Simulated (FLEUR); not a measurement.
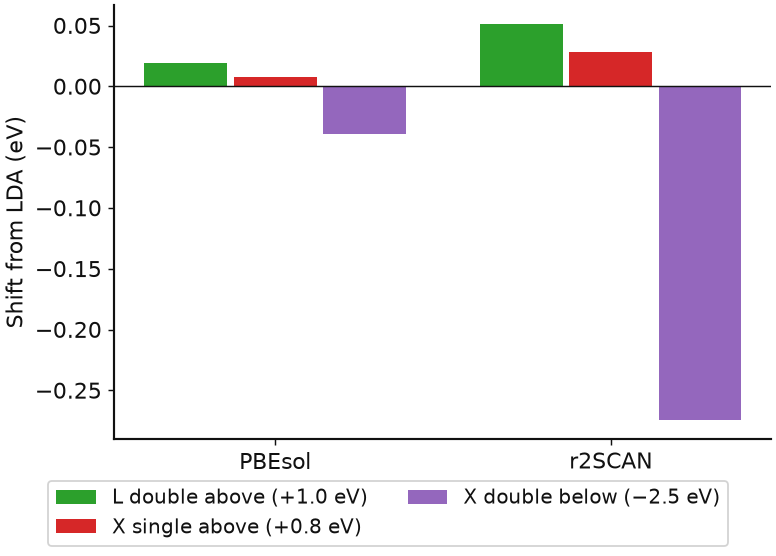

Levels near the Fermi level of rocksalt WC, space group Fm-3m, 2 atoms in the primitive cell (cubic a = 4.385 Å), a metal, by three methods on one cell, as shifts from LDA. Each level is counted from the Fermi level of its run and named by k point, degeneracy (spin aside) and side; the legend gives its LDA energy.

Which method departs most from LDA, and how?

r2SCAN: it moves L double above by +0.05 eV, X single above by +0.03 eV and X double below by −0.27 eV. At these levels the other method stays within 0.04 eV of LDA.

| method | L double above (eV) | X single above (eV) | X double below (eV) |
| --- | --- | --- | --- |
| LDA | 0.98 | 0.79 | −2.48 |
| PBEsol | 1.00 | 0.80 | −2.52 |
| r2SCAN | 1.03 | 0.82 | −2.75 |

Settings. LDA: all-electron, 10×10×10 k mesh, Fermi-Dirac smearing of 0.05 eV (FLEUR). PBEsol: all-electron, 10×10×10 k mesh, Fermi-Dirac smearing of 0.05 eV (FLEUR MaX-R8.1 (later development tree)). r2SCAN: all-electron, 10×10×10 k mesh, Fermi-Dirac smearing of 0.05 eV (FLEUR). No run carries moments or holds spin-orbit coupling.

Spin-orbit coupling is left out, which matters for W. The k mesh is thin for a metal, so its Fermi level is uncertain. The usual form of WC is hexagonal. r2SCAN: the meta-GGA is that of a development version, with a GGA for the radial functions and cores and without core tails. The Fermi levels are those of this mesh and smearing.

Wall time of the runs with 2 atoms in the input: LDA equation of state, 38 s on one thread of Arm Neoverse V2; r2SCAN equation of state, 50 s on one thread of Arm Neoverse V2; PBEsol single point, 51 s on one thread of Arm Neoverse V1. Launch command: `inpgen -f crystal.txt -profile fastHighL; fleur_MPI`. The times give a sense of scale, and aren't a controlled comparison. The hosts were shared with other jobs.
